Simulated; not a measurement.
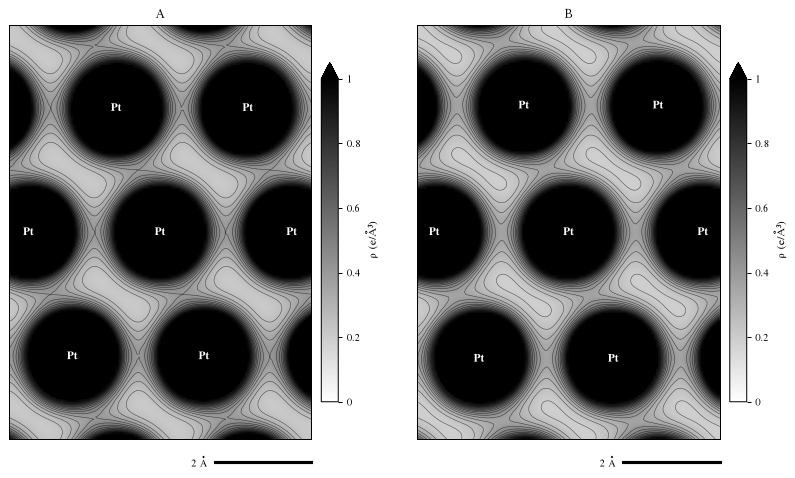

Pt. The valence charge density (pseudo) of two cells that differ in size, on the (001) plane of each (indices in the axes of the calculation cell), at one length scale and on one colour scale; one has 15.6 and the other 16.5 Å³ an atom.

Theory: Kohn-Sham DFT of a periodic cell, PBE, built-in PAW.

The larger cell:

```xyz
1
Lattice="-1.6051 1.6051 1.6051 1.6051 -1.6051 1.6051 1.6051 1.6051 -1.6051" Properties=species:S:1:pos:R:3 pbc="T T T"
Pt    0.0000    0.0000    0.0000
```

The smaller cell: a = 2.726 Å, b = 2.726 Å, c = 2.726 Å, α = 109.47°, β = 109.47°, γ = 109.47°.

**Which is the denser cell? Describe the effect of the change.**

Panel A is the smaller cell, by 6 % in volume. From the larger cell to the smaller, Pt–Pt goes from 2.78 to 2.73 Å, and the density at its midpoint from 0.36 to 0.4 e/Å³; the pressure goes from −10 to 3.6 GPa.

Timing: two timed runs behind this (PBE single point) took 0.66 s of wall time each, on 2 threads of Arm Neoverse V2. The hosts were shared, so the times are rough. The program was a development build.
